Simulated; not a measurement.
```
B N
1.0
     2.51225    0.00000    0.00000
     0.00000    8.45651    0.00000
     0.00000    0.00000    4.35090
B N
4 4
Direct
  0.00000 0.00000 0.00002
  0.50000 0.50000 0.00002
  0.50000 0.00000 0.50002
  0.00000 0.50000 0.50002
  0.50000 0.00000 0.16668
  0.00000 0.50000 0.16668
  0.00000 0.00000 0.66668
  0.50000 0.50000 0.66668
```

Space group Fmm2; a structure taken from a database or generated by program, which may or may not match a known phase.

These are results of DFT PBE, scalar-relativistic, plane waves, PAW, not measurements.

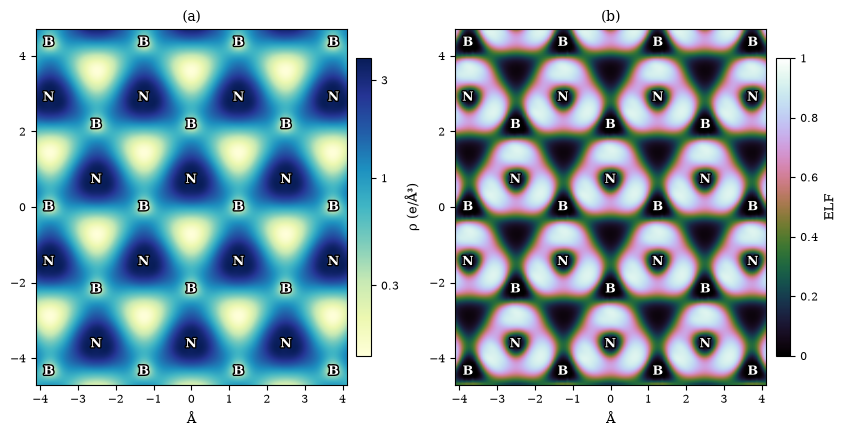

BN. (a) valence pseudo-density; (b) ELF on the (010) plane of the conventional cell.

Core electrons are frozen (PAW), and the valence fields are smoothed inside the atomic spheres.

**Interpret the plot.**

The section cuts through B and N sites. B–N (1.45 Å): ρ at the midpoint is about 1.8 e/Å³; the ELF peaks at about 0.95 between the atoms: a shared but strongly polarised pair. Between the atoms the lowest density in this plane is 0.14 e/Å³.

**Metal or insulator at this level of theory?**

It is gapped, with a Kohn–Sham gap of 4.3 eV at the computed k-points, an upper bound to the gap of this method.

A run of the PBE cell relaxation behind this (2 atoms in its input) took 2.5 min on one thread of Arm Neoverse V2, with a peak memory of 0.37 GiB. Command: `dft run input.yaml --threads 1 --pin off --max-ram 2560MiB --backend cpu --events-out ev --progress --plain --runs-dir out`. The host was shared, so the time is rough. The program was a development build.
